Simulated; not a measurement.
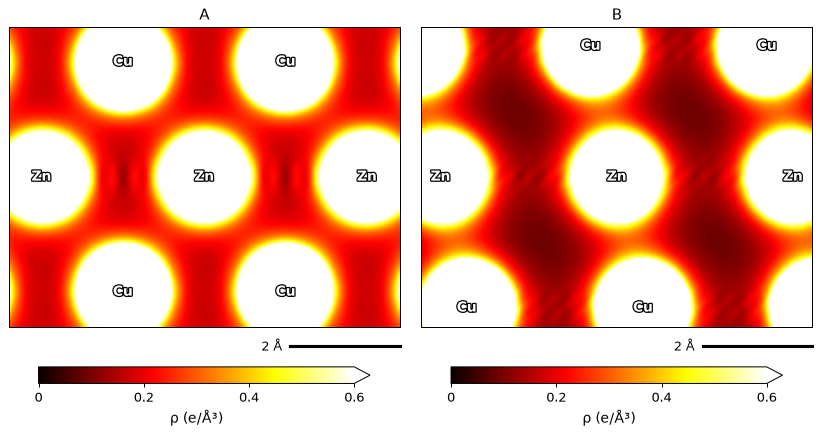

ZnCu. The valence electron density of two cells that differ in size and shape, on the (011̄) plane of each (indices in the axes of the calculation cell), at one length scale and on one colour scale: B has 14.3 Å³ an atom and A 13.3.

Method: DFT PBEsol, scalar-relativistic, plane waves, PAW.

The density is the valence pseudo-density of a PAW calculation; it isn't the true density close to the nuclei.

### What does the compression do to the bonding and the properties?

From the larger cell to the smaller, the shortest Zn–Cu contact goes from 2.45 to 2.58 Å, and the density at its midpoint from 0.31 to 0.25 e/Å³; the pressure goes from −1.8 to −9 GPa.

Cost: of two timed runs behind this (PBEsol single point; inputs of 2 atoms), the shorter took 20 s of wall time and the longer 67 s, on one thread of Arm Neoverse N1. The hosts were shared with other jobs. The program was a development build.
